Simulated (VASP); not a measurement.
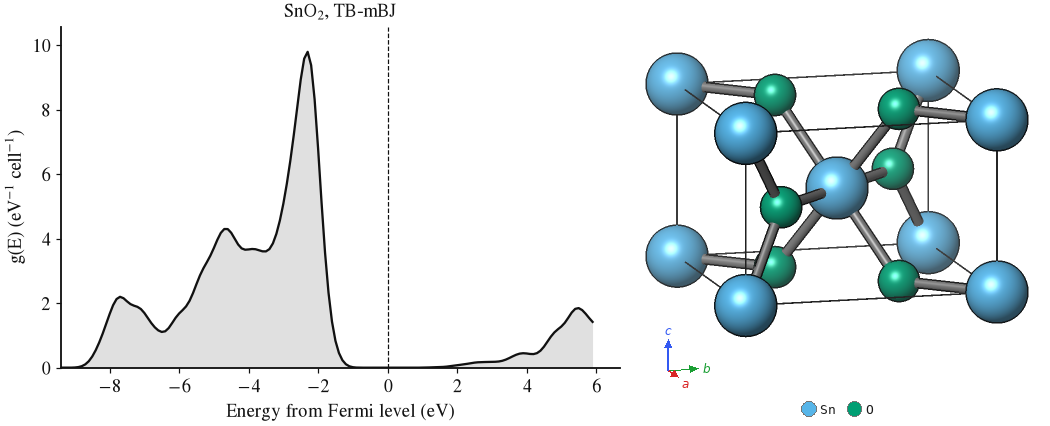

Density of states, beside the structure. Energies are counted from the Fermi level, put mid-gap where there is a gap. The DOS curve is built from the levels of the k mesh with Gaussians 0.55 eV wide, which also blur the band edges; ripples of that width can come from the mesh.

System: rutile-type SnO₂, space group P4_2/mnm, 6 atoms in the cell.

```cif
data_structure
_symmetry_space_group_name_H-M 'P4_2/mnm'
_symmetry_Int_Tables_number 136
_cell_length_a 4.7714
_cell_length_b 4.7714
_cell_length_c 3.2166
_cell_angle_alpha 90.000
_cell_angle_beta 90.000
_cell_angle_gamma 90.000
_cell_volume 73.23
loop_
_atom_site_label
_atom_site_type_symbol
_atom_site_symmetry_multiplicity
_atom_site_Wyckoff_symbol
_atom_site_fract_x
_atom_site_fract_y
_atom_site_fract_z
_atom_site_occupancy
Sn1 Sn 2 a 0.00000 0.00000 0.00000 1
O1 O 4 f 0.30626 0.30626 0.00000 1
```

Computed with VASP: TB-mBJ, VASP PAW PBE potentials, release 64 (Sn_d, O), no spin polarisation, no spin-orbit coupling, 6×6×8 k mesh, 520 eV cutoff, Gaussian smearing of 0.03 eV.

> Is there a gap at the Fermi level, and how wide?

There is a gap; over the k points computed it is 2.86 eV (direct to within 0.02 eV).

> Where is the tallest peak of the filled states in the window?

Within the window shown, the tallest peak of the filled states lies 0.9 eV under the valence-band top, at about 9.8 states per eV and cell.

The PAW data sets were made with another functional. This is a model potential built to give gaps, with no total energy. The cell was relaxed beforehand with PBEsol.

Time and hardware: the TB-mBJ band structure behind this (6 atoms in its input) needed 3 min of wall time on 2 MPI ranks of Intel Xeon 6975P-C (Granite Rapids). The command was `mpirun -np 2 vasp_std > vasp.out`. The host was shared, so the time is rough.
